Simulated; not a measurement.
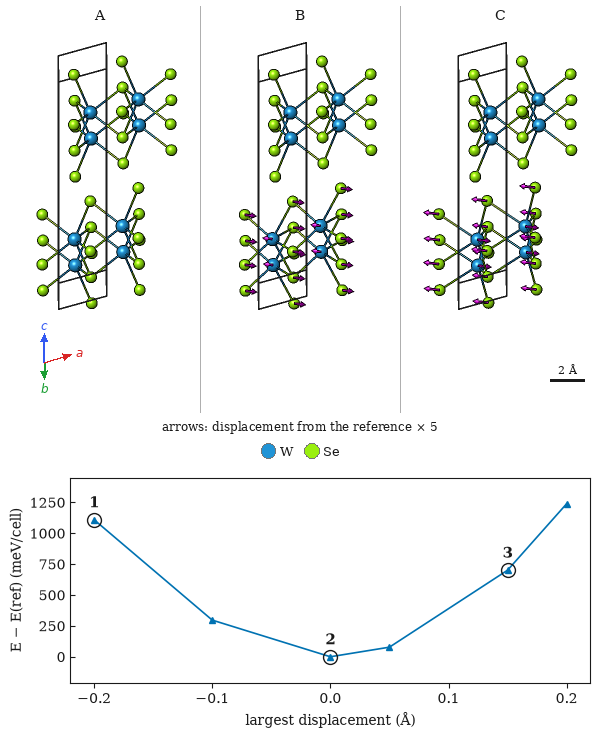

A scan of crystalline WSe2 (P6_3/mmc): a normal mode at the zone centre (one arbitrary combination within a set of 4 degenerate modes) is frozen in with the cell fixed, the amplitude being the largest displacement of an atom. The frames are shuffled; the numbered points of the plot belong to them. The picture is a ball-and-stick view of the cell of the calculation, repeated 2 × 2 × 1 with one cell outlined, seen from a free direction. Purple arrows: displacements from the reference.

The calculation used DFT PBE, scalar-relativistic, plane waves, PAW. Settings: plane-wave cutoff 420 eV; k-point mesh 12 × 12 × 2; occupations gaussian; smearing width 0.05 eV; no spin polarisation. Energies (free energies at the smearing named) are counted from the relaxed crystal.

Match the frames to the points.

Point 1 is frame C (the amplitude −0.20 Å, 1110 meV/cell); 2 is frame A (the amplitude 0.00 Å, 0 meV/cell); 3 is frame B (the amplitude 0.15 Å, 701 meV/cell). The harmonic wavenumber of the mode is 239 cm⁻¹, a stable vibration. The lowest computed point lies at the amplitude 0.00 Å (0 meV/cell). The end points stand at 1110 meV/cell (−0.20 Å) and 1239 meV/cell (0.20 Å). The well is nearly symmetric. At the highest point the shortest interatomic distance is 2.29 Å, against 2.55 Å in the reference.

Limits of the set-up: without a dispersion correction the spacing of layers or molecules that only dispersion holds together is unreliable.

Wall time of the runs, where recorded: PBE single point (6 runs, 6 atoms), 4 to 32 s each; PBE phonon run, 64 s. They ran on 2 threads of Intel Xeon 6975P-C (Granite Rapids). Launch command: `dft run input.yaml --threads 2 --pin off --max-ram 5120MiB --backend cpu --events-out ev --progress --plain --runs-dir out`. Each time covers all that its run computed. The hosts were shared, and the program was a development build.
